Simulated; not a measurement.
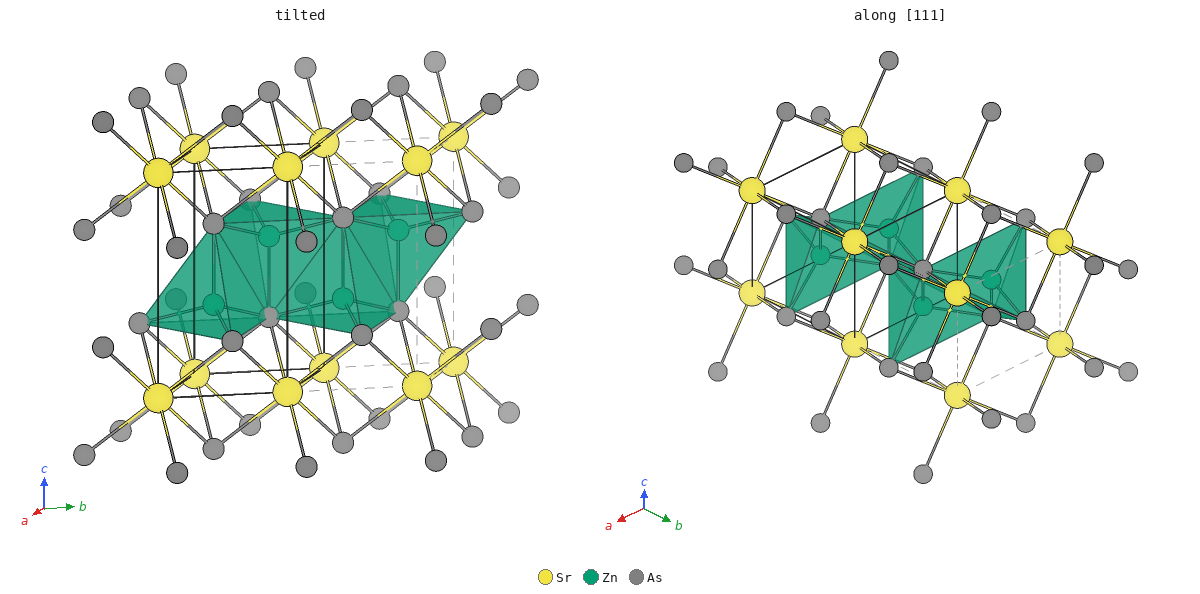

Drawn in the polyhedral manner and seen slightly off an axis and along [111]. The structure is repeated 1×2×1 times; solid lines mark one conventional unit cell. Some neighbours outside the box are added. Cell: a = 4.132 Å, b = 4.132 Å, c = 7.099 Å, α = 90.00°, β = 90.00°, γ = 120.00°.

- The solid is SrZn2As2.
- Its lattice is primitive hexagonal, its space group P-3m1 (No. 164).
- The arrangement is known as CaAl₂Si₂ type.
- One cell contains 1 Sr, 2 Zn, 2 As, 5 atoms in all.
- The polyhedra are ZnAs4 tetrahedra; they share corners and edges.
- Sr is coordinated by six As in a distorted octahedral arrangement at about 3.1 Å. Each Zn has four As in a tetrahedral arrangement at about 2.5 to 2.6 Å. Each As atom has four Zn and three Sr (about 2.5 to 2.6 Å to Zn, 3.1 Å to Sr) around it.
- With all bonds counted the structure is a three-dimensional framework. Leaving out the bonds to Sr, what remains is ZnAs layers parallel to (001).

The structure was taken from a structure listed in the Materials Project. Earlier steps of the study may have refined or changed the cell and positions. It went into a calculation with the program.

Time and hardware: a run of the calculation behind this (5 atoms in its input, 3 SCF iterations) needed 9.8 s (wall time) on 2 threads of Arm Neoverse V2, with a peak memory of 0.56 GiB. The command was `dft run input.yaml --threads 2 --pin off --max-ram 5120MiB --backend cpu --events-out ev --progress --plain --runs-dir out`. The host was shared, and the program was a development build.
